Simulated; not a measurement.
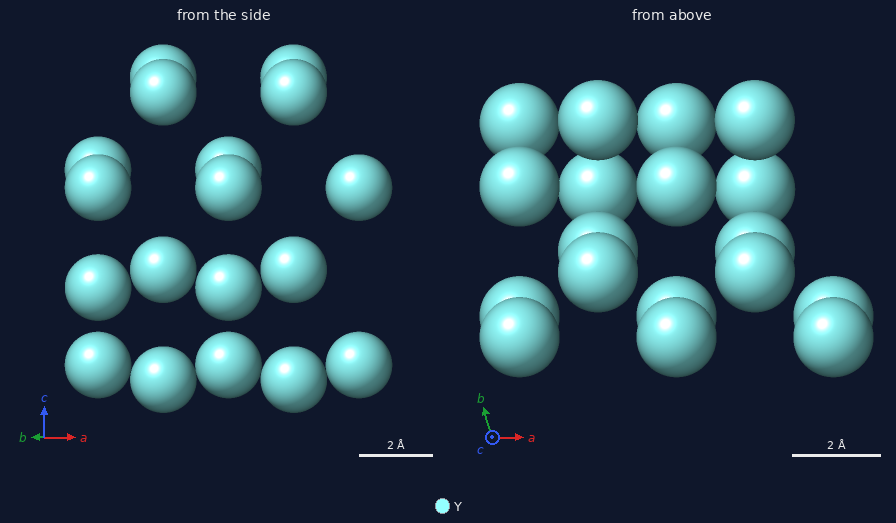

A spheres-only picture of a periodic slab, seen from the side and from above. The surface normal points up in side views; the vacuum is left out. 2×1 cells are drawn in the plane, with atoms at the edges repeated.

The cell holds 8 Y. The slab was cut from bulk Y (P6_3/mmc).

### Give the thickness from the bottom atom to the top atom.

About 8 Å from the lowest to the highest atom.

### Which lattice plane is parallel to the surface?

(1 0 1).

Computed with DFT PBEsol, scalar-relativistic, plane waves, PAW. Settings: cutoff 420 eV, Brillouin-zone sampling on a 10×6×1 mesh, Gaussian smearing of 0.1 eV, no spin polarisation.

### Give the work function of each face.

3.20 eV on both faces.

The starting point was a structure based on an entry of the Crystallography Open Database, from which, or from its relaxed cell, a slab was cut. The atoms were relaxed in a fixed cell with DFT PBEsol, scalar-relativistic, plane waves, PAW.

The PBEsol relaxation behind this (8 atoms in its input) took 5.3 min on one thread (processor not recorded). The program was a development build.
